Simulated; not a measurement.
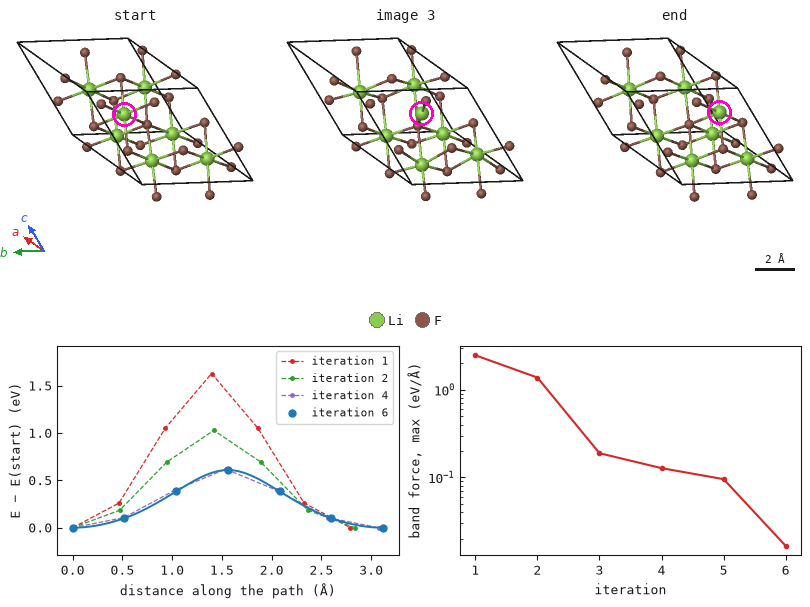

NEB run on a defect cell of composition Li₇F₈ (cell charge −1) with a Li vacancy (15 atoms in the cell). Images are numbered from 0 (start) to 6 (end). The plot follows the band through its iterations. The picture is a ball-and-stick view of the reduced simulation cell (origin moved), seen from a free direction. The moving atom is ringed, with any periodic copies. Lengths and directions refer to the drawn axes. Bonds to atoms that aren't drawn are left out.

Method: DFT PBE, scalar-relativistic, plane waves, PAW.

Input file:
```yaml
crystal:
  lattice:
    - [4.0670678689, 0.0, 4.0670678689]
    - [0.0, -4.0670678689, 4.0670678689]
    - [4.0670678689, -4.0670678689, 0.0]
  atoms:
    - { symbol: Li, position: [0.0, 0.0, 0.5] }
    - { symbol: Li, position: [0.5, 0.5, 0.5] }
    - { symbol: Li, position: [0.5, 0.0, 0.5] }
    - { symbol: Li, position: [0.0, 0.5, 1.0] }
    - { symbol: Li, position: [0.0, 0.0, 1.0] }
    - { symbol: Li, position: [0.5, 0.5, 1.0] }
    - { symbol: Li, position: [0.5, 0.0, 1.0] }
    - { symbol: F, position: [0.7403701874, 0.7596298126, 0.2403701874] }
    - { symbol: F, position: [0.75, 0.25, 0.25] }
    - { symbol: F, position: [0.2596298126, 0.7596298126, 0.2403701874] }
    - { symbol: F, position: [0.2596298126, 0.2403701874, 0.2403701874] }
    - { symbol: F, position: [0.7403701874, 0.7596298126, 0.7596298126] }
    - { symbol: F, position: [0.7403701874, 0.2403701874, 0.7596298126] }
    - { symbol: F, position: [0.25, 0.75, 0.75] }
    - { symbol: F, position: [0.2596298126, 0.2403701874, 0.7596298126] }
total_charge: -1
basis:
  ecutwfc: 420
kpoints:
  mp_grid: { grid: [4, 4, 4] }
hamiltonian:
  xc: pbe
scf:
  occupations: { method: gaussian, width: 0.05 }
output:
  forces: true
neb:
  images: 5
  f_tol: 0.05
  max_iterations: 60
  order_check: false
  final_atoms:
    - { symbol: Li, position: [0.0, -0.5, 0.5] }
    - { symbol: Li, position: [0.5, 0.5, 0.5] }
    - { symbol: Li, position: [0.5, 0.0, 0.5] }
    - { symbol: Li, position: [0.0, 0.5, 1.0] }
    - { symbol: Li, position: [0.0, 0.0, 1.0] }
    - { symbol: Li, position: [0.5, 0.5, 1.0] }
    - { symbol: Li, position: [0.5, 0.0, 1.0] }
    - { symbol: F, position: [0.75, 0.75, 0.25] }
    - { symbol: F, position: [0.7403701885, 0.2596298115, 0.2403701885] }
    - { symbol: F, position: [0.2596298115, 0.7403701885, 0.2403701885] }
    - { symbol: F, position: [0.2596298115, 0.2596298115, 0.2403701885] }
    - { symbol: F, position: [0.7403701885, 0.7403701885, 0.7596298115] }
    - { symbol: F, position: [0.7403701885, 0.2596298115, 0.7596298115] }
    - { symbol: F, position: [0.2596298115, 0.7403701885, 0.7596298115] }
    - { symbol: F, position: [0.25, 0.25, 0.75] }
```

Launched with:
```bash
dft run input.yaml --threads 4 --pin off --max-ram 9216MiB --backend cpu --events-out ev --progress --plain --runs-dir out
```

Q: How did the profile develop, and is the result final?

A: The run is converged, with reservations. The band converged in 6 iterations. The largest component of the band force went from 2.5 to 0.017 eV/Å. The climbing image converged on the top of the path. Its curvatures weren't checked. The first iteration put the highest image at 1.63 eV. The two ends have the same energy, and the highest point, image 3, lies 0.61 eV above the start.

Limits of the set-up: the periodic images lie only 5.8 Å apart, so the values are limited by the cell's size; the cell is charged, on a uniform background, and energies carry no finite-size correction.

The run took about 7 core-minutes on a shared host.
